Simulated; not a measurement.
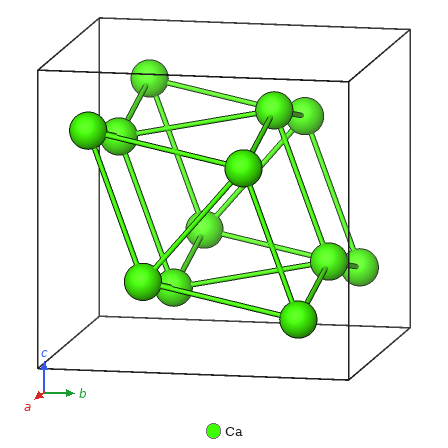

System: Ca, space group Cmce (No. 64). The picture shows the conventional cell.

The given structure:
```cif
data_structure
_symmetry_space_group_name_H-M 'P 1'
_symmetry_Int_Tables_number 1
_cell_length_a 5.0455
_cell_length_b 5.0455
_cell_length_c 7.0091
_cell_angle_alpha 90.000
_cell_angle_beta 90.000
_cell_angle_gamma 93.317
_cell_volume 178.13
loop_
_atom_site_label
_atom_site_type_symbol
_atom_site_fract_x
_atom_site_fract_y
_atom_site_fract_z
_atom_site_occupancy
Ca1 Ca 0.66179 0.33821 0.30349 1
Ca2 Ca 0.33821 0.66179 0.69651 1
Ca3 Ca 0.83821 0.16179 0.80349 1
Ca4 Ca 0.16179 0.83821 0.19651 1
```

Calculation: plane-wave DFT, no spin polarisation; energies at scaled volumes of the given cell, shape and fractions fixed, counted from the fit's minimum, third-order Birch-Murnaghan fit. Level: PBE.

```json
{"setting": "k mesh", "value": "5×5×4"}
{"setting": "occupations", "value": "Fermi–Dirac"}
{"setting": "smearing width", "value": "0.05 eV"}
{"setting": "potentials", "value": "built-in PAW"}
{"setting": "wave cutoff", "value": "420 eV"}
{"setting": "density cutoff", "value": "1680 eV"}
```

Describe the result: the energy and pressure against volume. The volume takes the values 41.86, 42.75, 43.64, 44.53, 45.42, 46.31, 47.21 Å³/atom.

A third-order Birch–Murnaghan fit gives V0 = 43.92 Å³/atom, B0 = 12.5 GPa and B′ = 3.1. The energy is 4.00 meV/atom at volume 41.86 Å³/atom and 8.69 meV/atom at 47.21 Å³/atom; the lowest computed point is at volume 43.64 Å³/atom (0.07 meV/atom). The pressure falls from 0.64 GPa at volume 41.86 Å³/atom to −0.81 GPa at 47.21 Å³/atom, and changes sign near 43.93 Å³/atom.

```json
{"volume (Å³/atom)": "41.86", "energy (meV/atom)": "4.00", "pressure (GPa)": "0.64"}
{"volume (Å³/atom)": "42.75", "energy (meV/atom)": "1.25", "pressure (GPa)": "0.35"}
{"volume (Å³/atom)": "43.64", "energy (meV/atom)": "0.07", "pressure (GPa)": "0.08"}
{"volume (Å³/atom)": "44.53", "energy (meV/atom)": "0.33", "pressure (GPa)": "-0.17"}
{"volume (Å³/atom)": "45.42", "energy (meV/atom)": "1.93", "pressure (GPa)": "-0.40"}
{"volume (Å³/atom)": "46.31", "energy (meV/atom)": "4.74", "pressure (GPa)": "-0.61"}
{"volume (Å³/atom)": "47.21", "energy (meV/atom)": "8.69", "pressure (GPa)": "-0.81"}
```

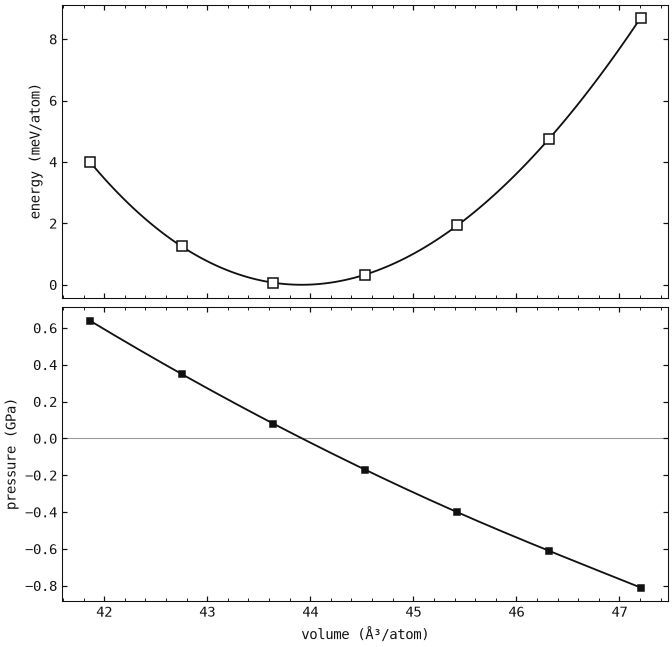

Limits of the calculation: the atomic fractions, and in a volume scan the shape, are frozen while scaling, which makes layered, chain and framework solids too stiff.

Time and hardware: the PBE equation of state behind this (4 atoms in its input) took 50 s of wall time on 2 threads of Intel Xeon at 2.5 GHz (Skylake/Cascade Lake). The host was shared, and the program was a development build.
